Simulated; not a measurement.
System: PtSe2 (slab).

```yaml
crystal:
  lattice:
    - [3.70687, 0.00000, 0.00000]
    - [-1.85343, 3.21024, 0.00000]
    - [0.00000, 0.00000, 31.12162]
  atoms:
    - { symbol: Se, position: [0.66667, 0.33333, 0.45743] }
    - { symbol: Pt, position: [0.00000, 0.00000, 0.50000] }
    - { symbol: Se, position: [0.33333, 0.66667, 0.54257] }
```

Level of theory: DFT PBE+D3(BJ), scalar-relativistic, plane waves, PAW.

Predict the valence pseudo-density and electron localisation function between the atoms.

Answer. Pt–Se (2.52 Å): ρ at the midpoint is about 0.58 e/Å³; the ELF is about 0.50 at the midpoint.

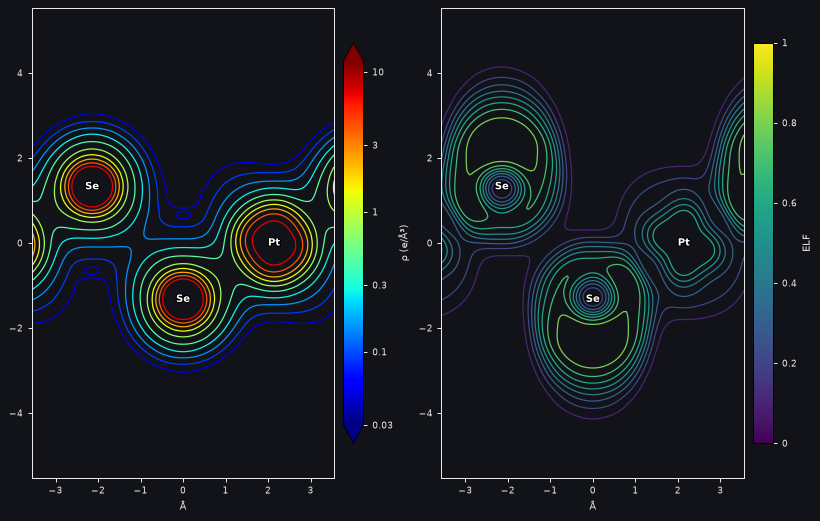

Computed valence pseudo-density and electron localisation function on the (110) plane of the calculation cell, a cut from vacuum to vacuum, in this order. 

Core electrons are frozen (PAW), and the valence fields are smoothed inside the atomic spheres.

Time and hardware: a run of the PBE+D3(BJ) cell relaxation behind this (3 atoms in its input) took 72 s of wall time on 2 threads of Arm Neoverse N1, with a peak memory of 0.68 GiB. The host was shared, so the time is rough. The program was a development build.
